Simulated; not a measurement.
# PtSe$_{2}$ (slab): what the fields show

```yaml
crystal:
  lattice:
    - [3.70690, 0.00000, 0.00000]
    - [-1.85345, 3.21027, 0.00000]
    - [0.00000, 0.00000, 22.79885]
  atoms:
    - { symbol: Se, position: [0.66667, 0.33333, 0.19738] }
    - { symbol: Pt, position: [0.00000, 0.00000, 0.25558] }
    - { symbol: Se, position: [0.33333, 0.66667, 0.31346] }
    - { symbol: Se, position: [0.66667, 0.83333, 0.45545] }
    - { symbol: Pt, position: [0.00000, 0.50000, 0.51334] }
    - { symbol: Se, position: [0.33333, 0.16667, 0.57153] }
```

Level of theory: DFT PBE+D3(BJ), scalar-relativistic, plane waves, PAW.

The density is the valence pseudo-density of a PAW calculation; it isn't the true density close to the nuclei.

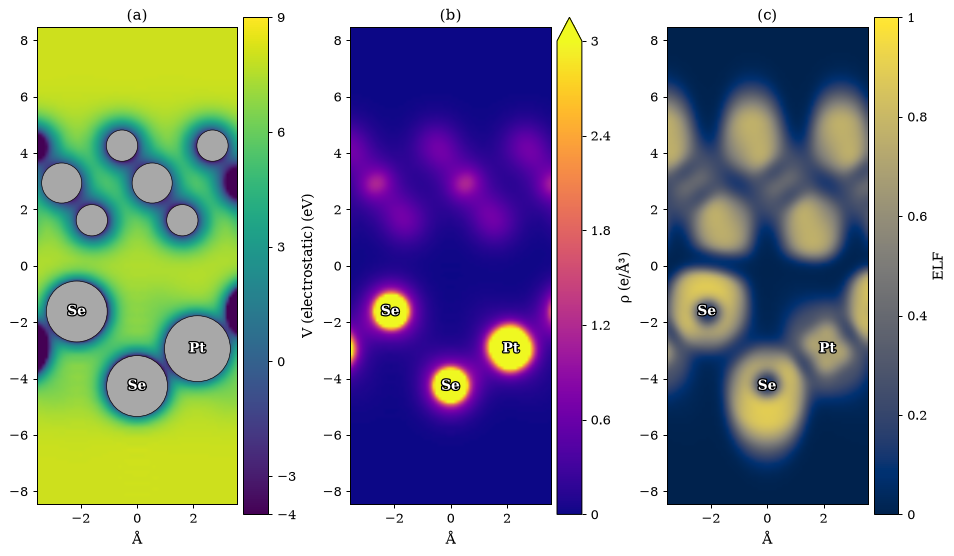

Figure 1. (a) electrostatic potential (local pseudopotential plus Hartree) felt by an electron; (b) valence charge density (pseudo); (c) electron localisation function on the (110) plane of the calculation cell, a cut from vacuum to vacuum. Grey discs cover the atomic cores in the potential map.

### What does the map show?

The plane passes through Se and Pt nuclei.
Atoms just off the plane (Se, 0.9 Å away and Pt, 0.9 Å away) can leave unmarked features too.
Pt–Se (2.52 Å): ρ at the midpoint is about 0.57 e/Å³; the ELF is about 0.50 at the midpoint.
The density dies away to nearly zero in the vacuum.
The features right at Pt lie inside the PAW spheres, where the map follows smoothed inner orbitals and isn't to be read closely.
Outside the cores the potential energy rises away from the atoms and is highest in the vacuum; its zero is arbitrary.

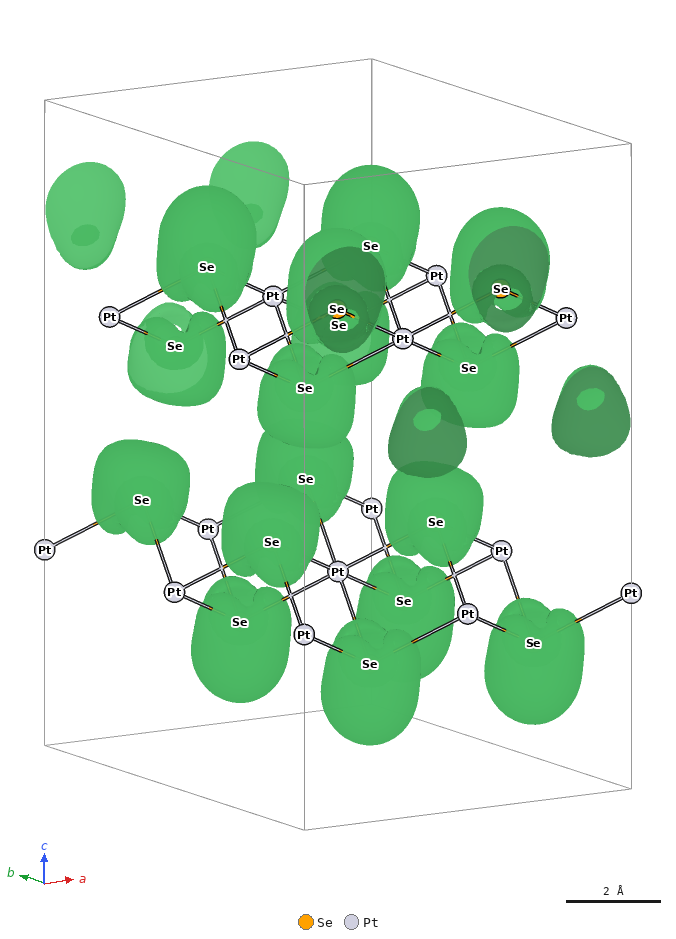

Figure 2. Isosurface of the ELF at 0.7 (green), seen at an oblique angle. Only the valence region is drawn (cores and ρ < 0.01 e/Å³ removed). Sticks mark near contacts.

### Describe the localisation domains.

At this value the surface marks out four regions wrapped around Se (the valence shell of each), counted in one cell of 6 atoms. Counts are for one cell; the picture repeats the cell along the surface. Profiles from the grid: Pt–Se (2.51 Å): the ELF is about 0.50 at the midpoint.

### Does the calculation make it a metal, or give it a gap?

It is gapped, with a Kohn–Sham gap of 0.76 eV at the computed k-points, an upper bound to the gap of this method.

The PBE+D3(BJ) relaxation behind this (6 atoms in its input) took 3.1 min on one thread of AMD EPYC 7R43 (Zen 3), with a peak memory of 0.69 GiB. Launch command: `dft run input.yaml --threads 1 --pin off --max-ram 3072MiB --backend cpu --events-out ev --progress --plain --runs-dir out`. The host was shared, and the program was a development build.
